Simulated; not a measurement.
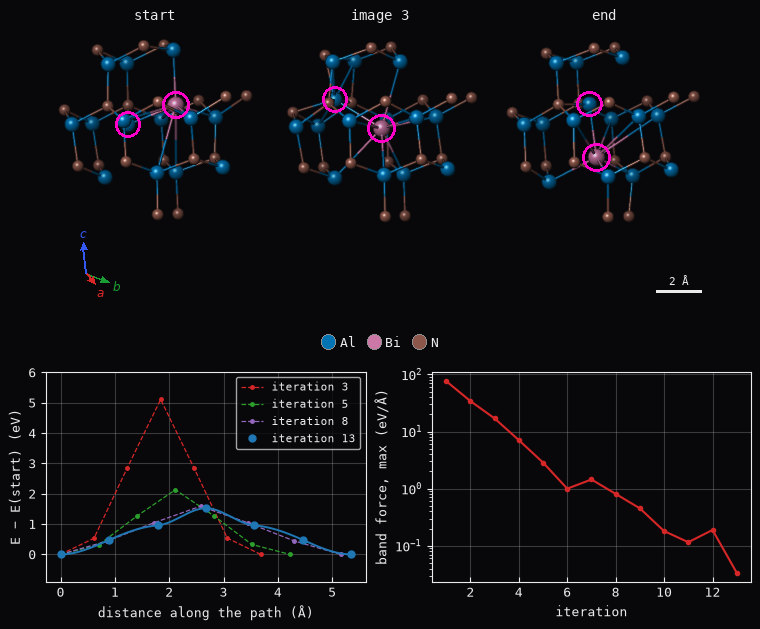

NEB run on a defect cell of composition Al$_{16}$BiN$_{14}$ (31 atoms in the cell). Images are numbered from 0 (start) to 6 (end). The plot follows the band through its iterations. Style: ball-and-stick. Shown: the atoms within 4.4 Å of the middle of the path, slightly off an axis. The atoms that move most are ringed. Bonds to atoms that aren't drawn are left out.

Level of theory: DFT PBE, scalar-relativistic, plane waves, PAW. Set-up: plane-wave cutoff 420 eV; k-point mesh 2 × 2 × 2; Gaussian smearing 0.02 eV; 5 movable images; climbing image.

**How did the profile develop, and is the result final?**

The run is converged, with reservations. The band converged in 13 iterations. The largest component of the band force went from 76 to 0.034 eV/Å. The climbing image converged on the top of the path. Its curvatures weren't checked. The first iteration put the highest image at 22.96 eV. The barrier is about 1.53 eV in both directions, with image 3 at the top; the ends have the same energy.

Limits of the set-up: the cell has an odd number of electrons but was run without spin polarisation; the k-point mesh may be coarse for a cell with partly filled bands; the periodic images lie only 7.6 Å apart, so the values are limited by the cell's size.

The run took 2.8 min on 4 threads of Intel(R) Xeon(R) 6975P-C (Granite Rapids) (shared host), peak memory 1.8 GiB.
